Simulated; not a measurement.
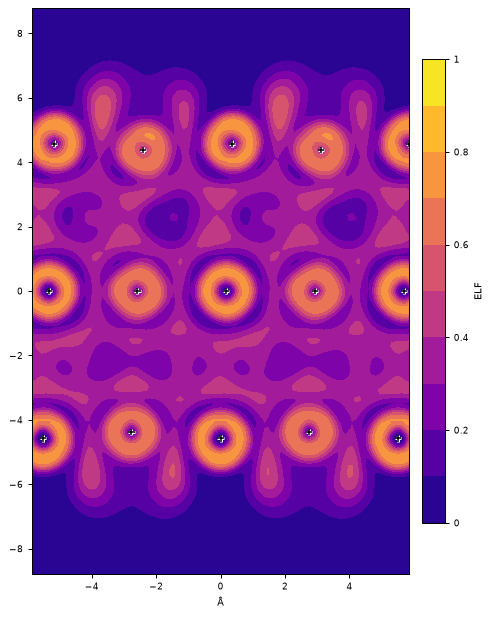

The ELF on a plane through atoms (crosses mark nuclei in the plane).

All numbers below come from DFT PBE, scalar-relativistic, plane waves, PAW.

Candidates:
A. SnS, a = 4.12 Å, b = 11.82 Å, c = 4.12 Å, α = 90.00°, β = 90.00°, γ = 90.00°. Space group Cmcm.
B. TaRu (slab), a = 3.06 Å, b = 4.59 Å, c = 24.12 Å, α = 90.00°, β = 90.00°, γ = 90.00°. Computed without spin polarisation.

Question: Which candidate gave the map?

Answer: Candidate B: TaRu on the (110) plane of the calculation cell, a cut from vacuum to vacuum, which holds Ta and Ru.

Run times: of two timed runs behind this, the shorter took 22 s of wall time and the longer 20 min, on 1 to 4 threads of AMD EPYC (Zen 3) or Intel Xeon Platinum 8259CL (Skylake/Cascade Lake). Shared hosts; development build.
